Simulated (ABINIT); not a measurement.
Density-of-states run of TlI (part 4 of 4)

TlI (Pm-3m, 2 atoms in the cell); Kohn-Sham DFT of a periodic cell, PBE with D3, PseudoDojo NC SR PBE v0.4.1 standard, no spin polarisation (ABINIT 10.8.3); cutoff 952.4 eV, 6×6×6 k-mesh, cold-b of 0.05 eV. The structure derives from an entry of the Crystallography Open Database.

Geometry of the input (Å; fractional positions):
```
4.1980  0.0000  0.0000
0.0000  4.1980  0.0000
0.0000  0.0000  4.1980
Tl 0.0000  0.0000  0.0000
I  0.5000  0.5000  0.5000
```

**The program's output, continued**
```
   0.3750  0.2500  0.1250    1  2.62432E-07 kpt; spin; max resid(k); each band:
  5.78E-11 6.07E-11 4.99E-11 4.00E-11 3.62E-11 8.19E-11 9.86E-11 3.37E-11
  8.33E-11 7.75E-11 7.38E-11 5.46E-11 5.80E-11 4.22E-11 1.06E-07 2.62E-07
   0.5000  0.2500  0.1250    1  4.30147E-09 kpt; spin; max resid(k); each band:
  4.58E-11 9.28E-11 5.52E-11 3.60E-11 8.19E-11 4.43E-11 2.88E-11 4.70E-11
  7.22E-11 4.63E-11 9.14E-11 3.38E-11 3.20E-11 5.30E-11 1.80E-09 4.30E-09
   0.3750  0.3750  0.1250    1  1.08651E-06 kpt; spin; max resid(k); each band:
  8.98E-11 3.47E-11 6.93E-11 4.46E-11 3.64E-11 4.70E-11 5.60E-11 3.24E-11
  6.89E-11 7.96E-11 3.14E-11 3.71E-11 5.21E-11 6.75E-11 7.06E-09 1.09E-06
   0.5000  0.3750  0.1250    1  4.72014E-07 kpt; spin; max resid(k); each band:
  5.12E-11 6.16E-11 9.62E-11 6.17E-11 8.16E-11 7.21E-11 3.18E-11 6.78E-11
  2.86E-11 8.24E-11 4.75E-11 3.57E-11 5.45E-11 9.39E-11 2.76E-08 4.72E-07
   0.5000  0.5000  0.1250    1  6.14596E-05 kpt; spin; max resid(k); each band:
  4.43E-11 7.03E-11 6.54E-11 4.61E-11 5.23E-11 5.52E-11 5.81E-11 2.26E-11
  4.33E-11 8.98E-11 2.01E-11 3.39E-11 6.14E-11 5.54E-11 3.65E-11 6.15E-05
   0.2500  0.2500  0.2500    1  6.39446E-09 kpt; spin; max resid(k); each band:
  5.70E-11 4.66E-11 7.87E-11 2.35E-11 3.61E-11 2.91E-11 2.73E-11 2.22E-11
  4.73E-11 6.69E-11 2.27E-11 6.68E-11 8.94E-11 8.09E-11 5.30E-11 6.39E-09
   0.3750  0.2500  0.2500    1  1.30183E-09 kpt; spin; max resid(k); each band:
  4.04E-11 3.21E-11 4.66E-11 8.34E-11 4.77E-11 3.75E-11 9.25E-11 9.16E-11
  4.44E-11 3.56E-11 2.13E-11 7.49E-11 5.43E-11 5.17E-11 9.01E-11 1.30E-09
   0.5000  0.2500  0.2500    1  8.88111E-11 kpt; spin; max resid(k); each band:
  8.88E-11 3.23E-11 3.44E-11 4.50E-11 2.70E-11 5.03E-11 6.46E-11 2.50E-11
  5.94E-11 2.32E-11 2.34E-11 2.88E-11 3.03E-11 6.11E-11 5.20E-11 5.25E-11
   0.3750  0.3750  0.2500    1  6.38515E-08 kpt; spin; max resid(k); each band:
  9.54E-11 9.93E-11 6.36E-11 6.58E-11 9.49E-11 7.12E-11 3.94E-11 6.30E-11
  5.73E-11 6.18E-11 8.39E-11 8.94E-11 8.05E-11 9.79E-11 4.82E-09 6.39E-08
   0.5000  0.3750  0.2500    1  5.58986E-07 kpt; spin; max resid(k); each band:
  2.25E-11 3.59E-11 3.07E-11 4.48E-11 3.50E-11 6.38E-11 7.21E-11 5.60E-11
  3.06E-11 5.08E-11 9.01E-11 4.53E-11 3.28E-11 5.47E-11 2.05E-07 5.59E-07
   0.5000  0.5000  0.2500    1  4.24781E-07 kpt; spin; max resid(k); each band:
  3.97E-11 3.09E-11 4.40E-11 2.43E-11 6.90E-11 2.69E-11 2.82E-11 2.79E-11
  5.09E-11 3.54E-11 2.36E-11 9.39E-11 8.72E-11 5.81E-11 8.46E-10 4.25E-07
   0.3750  0.3750  0.3750    1  9.17004E-11 kpt; spin; max resid(k); each band:
  3.90E-11 5.15E-11 5.91E-11 3.15E-11 3.25E-11 3.37E-11 7.37E-11 1.25E-11
  8.58E-11 2.36E-11 2.35E-11 7.08E-11 4.48E-11 5.55E-11 4.34E-11 9.17E-11
   0.5000  0.3750  0.3750    1  4.33687E-10 kpt; spin; max resid(k); each band:
  2.67E-11 1.44E-11 1.51E-11 4.77E-11 3.24E-11 7.47E-11 9.53E-11 3.16E-11
  4.84E-11 8.72E-11 5.11E-11 2.72E-11 5.98E-11 3.43E-11 3.73E-11 4.34E-10
   0.5000  0.5000  0.3750    1  6.11571E-10 kpt; spin; max resid(k); each band:
  3.07E-11 4.01E-11 6.32E-11 3.76E-11 6.88E-11 9.57E-11 5.61E-11 1.15E-11
  6.54E-11 6.01E-11 3.10E-11 6.00E-11 7.85E-11 8.91E-11 3.86E-10 6.12E-10
   0.5000  0.5000  0.5000    1  9.41617E-11 kpt; spin; max resid(k); each band:
  8.11E-11 2.65E-11 5.88E-11 5.68E-11 3.64E-11 7.84E-11 2.93E-11 1.76E-11
  3.08E-11 3.57E-11 2.95E-11 4.23E-11 5.69E-11 3.59E-11 7.10E-11 9.42E-11
 reduced coordinates (array xred) for    2 atoms
       0.000000000000      0.000000000000      0.000000000000
       0.500000000000      0.500000000000      0.500000000000

 cartesian coordinates (angstrom) at end:
    1      0.00000000000000     0.00000000000000     0.00000000000000
    2      2.09900000000000     2.09900000000000     2.09900000000000
 length scales=  7.933070276561  7.933070276561  7.933070276561 bohr
              =  4.198000000000  4.198000000000  4.198000000000 angstroms
 Eigenvalues (   eV  ) for nkpt=  35  k points:
 kpt#   1, nband= 16, wtk=  0.00195, kpt=  0.0000  0.0000  0.0000 (reduced coord)
  -9.58524   -8.10085   -8.10085   -7.99317   -7.99317   -7.99317   -2.28482    1.20164
   1.20164    1.20164    7.97891    7.97891    8.68153    8.68153    8.68153   12.24582
 kpt#   2, nband= 16, wtk=  0.01172, kpt=  0.1250  0.0000  0.0000 (reduced coord)
  -9.53806   -8.09994   -8.08832   -7.99893   -7.99893   -7.99269   -2.44858    1.23444
   1.27847    1.27847    7.39311    8.07134    8.40748    8.40748    8.99244   13.08099
 kpt#   3, nband= 16, wtk=  0.01172, kpt=  0.2500  0.0000  0.0000 (reduced coord)
  -9.41785   -8.09773   -8.05842   -8.01277   -8.01277   -7.99152   -2.84649    1.42407
   1.47864    1.47864    5.98095    7.77126    7.77126    8.33587   10.44580   12.70175
 kpt#   4, nband= 16, wtk=  0.01172, kpt=  0.3750  0.0000  0.0000 (reduced coord)
  -9.28710   -8.09552   -8.02928   -8.02649   -8.02649   -7.99036   -3.24291    1.70547
   1.70547    1.82048    4.70177    7.16001    7.16001    8.70531   11.60436   12.53453
 kpt#   5, nband= 16, wtk=  0.00586, kpt=  0.5000  0.0000  0.0000 (reduced coord)
  -9.22926   -8.09460   -8.03214   -8.03214   -8.01756   -7.98987   -3.40632    1.80977
   1.80977    2.11868    4.09546    6.90940    6.90940    8.92626   11.14362   14.27473
 kpt#   6, nband= 16, wtk=  0.02344, kpt=  0.1250  0.1250  0.0000 (reduced coord)
  -9.49472   -8.09333   -8.08131   -8.00158   -7.99932   -7.99723   -2.54549    0.85447
   1.34933    1.67474    6.93282    7.76669    8.22708    8.56934    9.53676   12.50178
 kpt#   7, nband= 16, wtk=  0.04688, kpt=  0.2500  0.1250  0.0000 (reduced coord)
  -9.38546   -8.08905   -8.05305   -8.01184   -8.00631   -7.99655   -2.82312    0.71764
   1.53272    1.96061    5.76275    7.54022    7.75734    8.88443   10.70614   12.41723
 kpt#   8, nband= 16, wtk=  0.04688, kpt=  0.3750  0.1250  0.0000 (reduced coord)
  -9.26898   -8.08649   -8.02505   -8.02384   -8.00784   -7.99507   -3.14472    0.93977
   1.73798    1.97459    4.92329    7.07789    7.25905    9.11927   12.04746   12.75172
 kpt#   9, nband= 16, wtk=  0.02344, kpt=  0.5000  0.1250  0.0000 (reduced coord)
  -9.21841   -8.08548   -8.03051   -8.01156   -8.00763   -7.99445   -3.28642    1.22700
   1.77591    1.83123    4.67285    6.82906    7.04663    9.26403   11.79411   13.45374
 kpt#  10, nband= 16, wtk=  0.02344, kpt=  0.2500  0.2500  0.0000 (reduced coord)
  -9.30645   -8.07622   -8.03200   -8.01119   -8.00704   -7.98614   -2.80692    0.15942
   1.67011    1.93910    5.39901    7.42294    7.67664    9.63819   11.45230   11.46531
 kpt#  11, nband= 16, wtk=  0.04688, kpt=  0.3750  0.2500  0.0000 (reduced coord)
  -9.22680   -8.07002   -8.02160   -8.00640   -8.00459   -7.95759   -2.87501    0.08205
   1.39878    1.81885    5.44197    7.09275    7.52014    9.82535   11.66747   11.89666
 kpt#  12, nband= 16, wtk=  0.02344, kpt=  0.5000  0.2500  0.0000 (reduced coord)
  -9.19382   -8.06817   -8.02655   -8.00547   -7.99256   -7.94276   -2.93337    0.30337
   0.92748    1.88441    5.62674    6.79619    7.43260    9.85103   12.03624   12.12883
 kpt#  13, nband= 16, wtk=  0.02344, kpt=  0.3750  0.3750  0.0000 (reduced coord)
  -9.18712   -8.05984   -8.01894   -8.01688   -7.97942   -7.89734   -2.54609   -0.41240
   0.52912    1.90342    6.04927    7.10093    7.81883    9.69530   11.37168   11.37221
 kpt#  14, nband= 16, wtk=  0.02344, kpt=  0.5000  0.3750  0.0000 (reduced coord)
  -9.17150   -8.05679   -8.02260   -8.01643   -7.96793   -7.86908   -2.39370   -0.37831
  -0.05455    1.93965    6.50322    6.89650    7.95489    9.52837   11.11684   11.46669
 kpt#  15, nband= 16, wtk=  0.00586, kpt=  0.5000  0.5000  0.0000 (reduced coord)
  -9.16292   -8.05330   -8.02096   -8.02096   -7.95659   -7.83572   -1.99286   -0.62547
  -0.62547    1.96317    6.96991    6.96991    8.25749    9.07740   10.75334   11.16585
 kpt#  16, nband= 16, wtk=  0.01563, kpt=  0.1250  0.1250  0.1250 (reduced coord)
  -9.45447   -8.08044   -8.08044   -8.00334   -8.00334   -7.99671   -2.60301    0.93858
   0.93858    2.00193    6.80009    7.59293    7.59293    9.37792    9.37792   13.05803
 kpt#  17, nband= 16, wtk=  0.04688, kpt=  0.2500  0.1250  0.1250 (reduced coord)
  -9.35384   -8.07832   -8.04967   -8.01803   -8.00351   -7.99198   -2.79315    0.64971
   1.16034    2.15397    5.90732    7.03938    7.67613    9.30677   10.72955   12.17636
 kpt#  18, nband= 16, wtk=  0.04688, kpt=  0.3750  0.1250  0.1250 (reduced coord)
  -9.24808   -8.07610   -8.03269   -8.01963   -8.00084   -7.98535   -3.04730    0.77789
   1.41755    1.90984    5.27674    6.41184    7.73642    9.48008   11.75459   12.58210
 kpt#  19, nband= 16, wtk=  0.02344, kpt=  0.5000  0.1250  0.1250 (reduced coord)
  -9.20273   -8.07512   -8.03878   -8.00737   -7.99916   -7.98143   -3.16738    1.07528
   1.53862    1.54767    5.10679    6.14238    7.71233    9.60845   12.04133   12.36353
 kpt#  20, nband= 16, wtk=  0.04688, kpt=  0.2500  0.2500  0.1250 (reduced coord)
  -9.27665   -8.06261   -8.03166   -8.02213   -8.01375   -7.97040   -2.75125    0.25777
   1.18010    1.96921    5.78048    7.00598    7.14892   10.00601   11.09312   12.28164
 kpt#  21, nband= 16, wtk=  0.09375, kpt=  0.3750  0.2500  0.1250 (reduced coord)
  -9.19869   -8.05685   -8.03340   -8.01446   -8.00245   -7.94536   -2.77905    0.15212
   1.29222    1.48280    5.61944    6.31810    7.65086   10.19871   11.43805   11.84463
 kpt#  22, nband= 16, wtk=  0.04688, kpt=  0.5000  0.2500  0.1250 (reduced coord)
  -9.16635   -8.05512   -8.03914   -8.01246   -7.99040   -7.93294   -2.81812    0.35168
   0.88576    1.52575    5.78154    5.81881    7.95856   10.15811   11.39127   11.43661
 kpt#  23, nband= 16, wtk=  0.04688, kpt=  0.3750  0.3750  0.1250 (reduced coord)
  -9.15126   -8.04572   -8.02980   -8.02521   -7.97885   -7.90285   -2.44786   -0.30225
   0.55699    1.56190    5.73997    6.53413    7.41032   10.12335   11.40560   11.89156
 kpt#  24, nband= 16, wtk=  0.04688, kpt=  0.5000  0.3750  0.1250 (reduced coord)
  -9.13230   -8.04251   -8.03300   -8.02456   -7.96742   -7.88321   -2.28974   -0.27794
   0.01497    1.62654    6.01678    6.21769    7.53499    9.86591   11.34948   11.91915
 kpt#  25, nband= 16, wtk=  0.01172, kpt=  0.5000  0.5000  0.1250 (reduced coord)
  -9.11895   -8.03883   -8.02967   -8.02967   -7.95631   -7.86089   -1.90689   -0.51084
  -0.51084    1.67453    6.35681    6.35681    7.05547    9.71053   11.88153   11.89410
 kpt#  26, nband= 16, wtk=  0.01563, kpt=  0.2500  0.2500  0.2500 (reduced coord)
  -9.20374   -8.03434   -8.03434   -8.02632   -8.02632   -7.94757   -2.62018    0.52248
   0.52248    1.67008    6.11310    6.11310    6.77946   11.04431   11.04431   11.80939
 kpt#  27, nband= 16, wtk=  0.04688, kpt=  0.3750  0.2500  0.2500 (reduced coord)
  -9.12976   -8.04858   -8.03102   -8.02712   -7.99626   -7.92965   -2.51243    0.23058
   0.84334    1.10707    5.29324    5.82822    7.20407   11.13696   11.21156   11.93525
 kpt#  28, nband= 16, wtk=  0.02344, kpt=  0.5000  0.2500  0.2500 (reduced coord)
  -9.09893   -8.05518   -8.02847   -8.02671   -7.98295   -7.92265   -2.48420    0.34439
   0.66389    1.00202    4.95350    5.74272    7.37600   11.01416   11.31782   11.78351
 kpt#  29, nband= 16, wtk=  0.04688, kpt=  0.3750  0.3750  0.2500 (reduced coord)
  -9.05958   -8.05190   -8.04491   -8.01089   -7.97768   -7.92486   -2.17188   -0.00149
   0.57357    0.89882    4.95096    5.45299    6.62536   11.07672   12.20527   12.69451
 kpt#  30, nband= 16, wtk=  0.04688, kpt=  0.5000  0.3750  0.2500 (reduced coord)
  -9.03026   -8.05576   -8.04406   -8.00812   -7.96606   -7.92603   -1.99708   -0.01095
   0.16815    1.00718    4.80551    5.40443    6.28126   11.19318   12.65654   12.69716
 kpt#  31, nband= 16, wtk=  0.01172, kpt=  0.5000  0.5000  0.2500 (reduced coord)
  -9.00158   -8.05044   -8.05044   -8.00393   -7.95563   -7.93226   -1.67240   -0.19632
  -0.19632    1.08653    5.21906    5.21906    5.44706   11.32075   13.24387   13.24388
 kpt#  32, nband= 16, wtk=  0.01563, kpt=  0.3750  0.3750  0.3750 (reduced coord)
  -8.95894   -8.06420   -8.06420   -7.97664   -7.97664   -7.96319   -1.80625    0.37587
   0.37587    0.44146    4.50775    4.50775    5.65497   12.37722   13.24579   13.24579
 kpt#  33, nband= 16, wtk=  0.02344, kpt=  0.5000  0.3750  0.3750 (reduced coord)
  -8.91390   -8.07209   -8.06309   -7.98804   -7.97622   -7.96247   -1.60513    0.24199
   0.24938    0.57094    4.11290    4.58268    5.06872   12.92392   13.46391   13.87087
 kpt#  34, nband= 16, wtk=  0.01172, kpt=  0.5000  0.5000  0.3750 (reduced coord)
  -8.85959   -8.07088   -8.07088   -8.02734   -7.96908   -7.95495   -1.38425    0.20328
   0.20328    0.59670    4.23211    4.23211    4.26551   13.42336   14.42865   14.42865
 kpt#  35, nband= 16, wtk=  0.00195, kpt=  0.5000  0.5000  0.5000 (reduced coord)
  -8.78798   -8.07925   -8.07925   -8.07925   -7.95467   -7.95467   -1.24143    0.41350
   0.41350    0.41350    3.81671    3.81671    3.81671   14.95065   14.95065   14.95065
 Total charge density [el/Bohr^3]
)     Maximum=    7.0032E-01  at reduced coord.    0.9333    0.9333    0.9333
)Next maximum=    7.0032E-01  at reduced coord.    0.0667    0.9333    0.9333
)     Minimum=    1.2669E-04  at reduced coord.    0.0000    0.0000    0.0000
)Next minimum=    1.8978E-03  at reduced coord.    0.4889    0.4889    0.4889
   Integrated=    2.0000E+01

--- !EnergyTerms
iteration_state     : {dtset: 2, }
comment             : Components of total free energy in Hartree
kinetic             :  3.45837999046064E+01
hartree             :  1.46592586350570E+01
xc                  : -2.31548075578294E+01
Ewald energy        : -4.81833117834982E+01
psp_core            :  2.26589389236840E+00
local_psp           : -4.52808256831511E+01
non_local_psp       : -8.68100828832063E+00
VdWaals_dft_d       : -1.87858341802482E-02
internal            : -7.38097867149479E+01
'-kT*entropy'       :  8.70013944790867E-16
total_energy        : -7.38097867149479E+01
...

--- !EnergyTermsDC
iteration_state     : {dtset: 2, }
comment             : '"Double-counting" decomposition of free energy'
band_energy         : -3.60250356977751E+00
Ewald energy        : -4.81833117834982E+01
psp_core            :  2.26589389236840E+00
xc_dc               : -2.42703571771441E+01
VdWaals_dft_d       : -1.87858341802482E-02
internal            : -7.38090644722317E+01
'-kT*entropy'       :  8.70013944790867E-16
total_energy_dc     : -7.38090644722317E+01
...

== END DATASET(S) ==============================================================
================================================================================

 -outvars: echo values of variables after computation  --------
            acell      7.9330702766E+00  7.9330702766E+00  7.9330702766E+00 Bohr
           etotal1    -7.3809024543E+01
           etotal2    -7.3809024543E+01
            fcart1    -0.0000000000E+00 -0.0000000000E+00 -0.0000000000E+00
                      -0.0000000000E+00 -0.0000000000E+00 -0.0000000000E+00
           strten1    -3.9117283741E-05 -3.9117283741E-05 -3.9117283741E-05
                       0.0000000000E+00  0.0000000000E+00  0.0000000000E+00
           xangst      0.0000000000E+00  0.0000000000E+00  0.0000000000E+00
                       2.0990000000E+00  2.0990000000E+00  2.0990000000E+00
             xred      0.0000000000E+00  0.0000000000E+00  0.0000000000E+00
                       5.0000000000E-01  5.0000000000E-01  5.0000000000E-01
 Calculation completed.
```

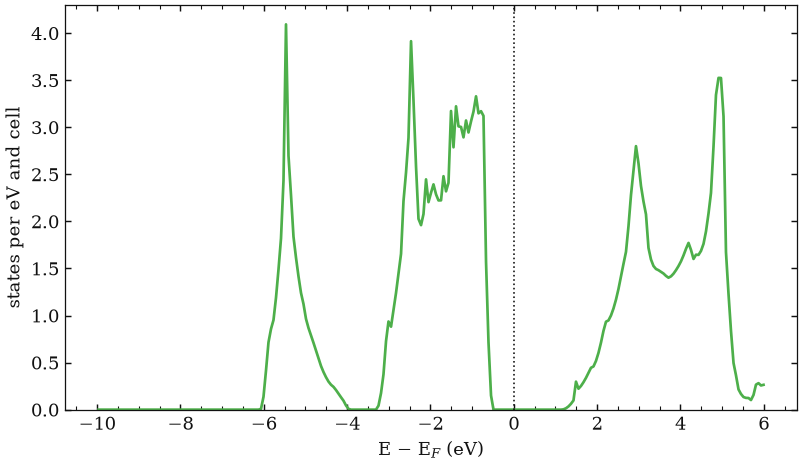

Figure 1. Density of states from the levels on the mesh of the run, whose fine structure reflects that mesh, with energies from the Fermi level of the run. At the top of the window the curve may fall because the computed bands end.

The ABINIT run behind this (2 atoms in its input) needed 81 s (wall time) on one thread of Arm Neoverse V1. Command: `abinit run.abi > log 2>&1`. The host was shared with other jobs, which can slow a run.
